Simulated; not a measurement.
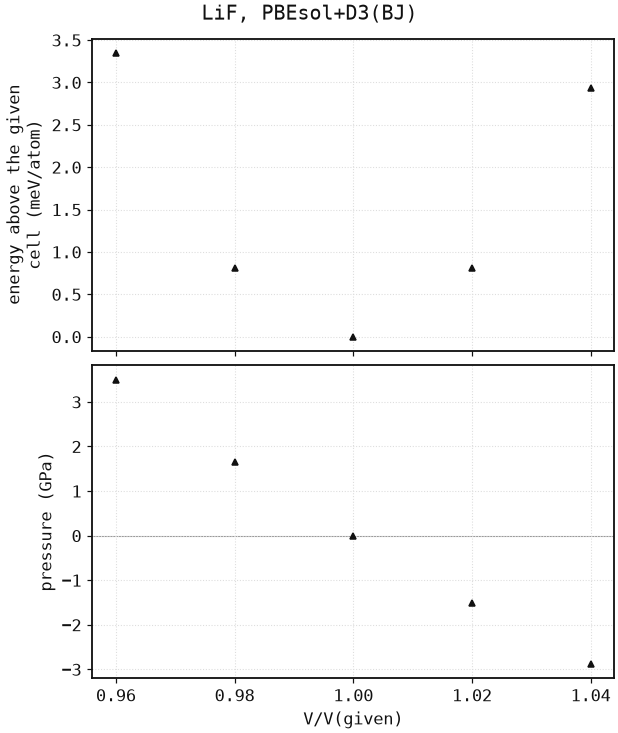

The figure shows the energy above the given cell and pressure against V/V(given) for LiF, space group Fm-3m (No. 225).

Starting cell:
```
Li F
1.0
     0.00000    1.97671    1.97671
     1.97671    0.00000    1.97671
     1.97671    1.97671    0.00000
Li F
1 1
Direct
  0.00000 0.00000 0.00000
  0.50000 0.50000 0.50000
```

Method: plane-wave density functional theory, PAW datasets, Gaussian smearing 0.05 eV: equation of state, the given zero-pressure cell scaled in volume with shape and atoms relaxed (as far as symmetry leaves them free). Level: PBEsol with D3(BJ), no spin polarisation. The state reached is without moments.

- exact exchange fraction: 0
- fraction rule: fixed
- exchange screening: 0 1/Å
- wave cutoff: 420 eV
- k mesh: 10×10×10

V(given) is 7.72 Å³/atom.

**Where does the curve of the energy above the given cell have its lowest point?**

The lowest computed point is at V/V(given) 1.00 (0.00 meV/atom), and no other minimum shows.

**Read off the course of the pressure.**

It falls from 3.50 GPa at V/V(given) 0.96 to −2.87 GPa at 1.04, and changes sign near 1.00.

The computed values:

```
V/V(given)  energy above the given cell (meV/atom)  pressure (GPa)
      0.96                                    3.35            3.50
      0.98                                    0.81            1.65
      1.00                                    0.00           -0.01
      1.02                                    0.81           -1.51
      1.04                                    2.93           -2.87
```

Cost: 5 of the runs behind this (inputs of 2 atoms) took 0.33 to 0.34 s of wall time each (median 0.34 s), on 4 threads of Arm Neoverse V1. Launch command: `dft run input.yaml --threads 4 --pin off --max-ram 8192MiB --backend cpu --events-out ev --progress --plain --runs-dir out`. The hosts were shared with other jobs. The program was a development build.
